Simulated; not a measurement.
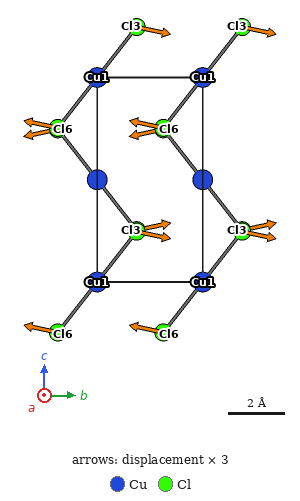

This is a relaxation of solid CuCl2 (set up in Pmna) (coarse preliminary run). The starting structure is drawn; orange arrows show the displacements (the part carried along by the change of the cell is left out), magnified 3 times.

Style: ball-and-stick. Shown: the cell of the calculation, along the a axis.

Case: 4 of 4 H2O taken out, relaxed.

These are results of DFT PBE+U+D3(BJ), scalar-relativistic, plane waves, PAW, not measurements. Settings: plane-wave cutoff 420 eV; k-point mesh 4 × 6 × 4; occupations gaussian; smearing width 0.1 eV; U Cu 4.0 eV; collinear spin; cell and atoms relaxed; force threshold 0.05 eV/Å; at most 60 steps.

Which element moves most?

Answer. Chlorine: up to 0.43 Å, against 0.00 Å for copper.

What happened in the run?

Answer. The largest moves relative to the cell, 0.43 Å, are those of Cl atoms. Cu stays in place. The drawn cell changes as follows: a 7.973 → 7.340 Å (−7.9 %), b 3.786 → 3.285 Å (−13.2 %), c 7.340 → 6.690 Å (−8.9 %); the volume changes by −27.2 %. Among the contacts that change: Cl–Cu 2.984 → 2.266 Å, Cl–Cu 2.297 → 2.266 Å. New near contacts form: Cl–Cu (2.98 → 2.27 Å). The space group (tolerance 0.01 Å) goes from Pmna (No. 53) to Cmmm (No. 65). After 5 accepted moves (6 points after the start) the energy has fallen by 366 meV per atom. The largest force component goes from 1.4 to 0.025 eV/Å. The pressure goes from −5.14 to 0.06 GPa. The SCF was repeated once at an unchanged geometry on a basis and grid sized afresh for the cell, which shifted the energy by 1.3 meV per atom at most.

Run time: the PBE+U+D3(BJ) cell relaxation behind this (6 atoms in its input) took 2.2 min on 4 threads of Intel Xeon Platinum 8488C (Sapphire Rapids), with a peak memory of 1 GiB. Command: `dft run input.yaml --threads 4 --pin off --max-ram 9216MiB --backend cpu --events-out ev --progress --plain --runs-dir out`. The host was shared with other jobs. The program was a development build.
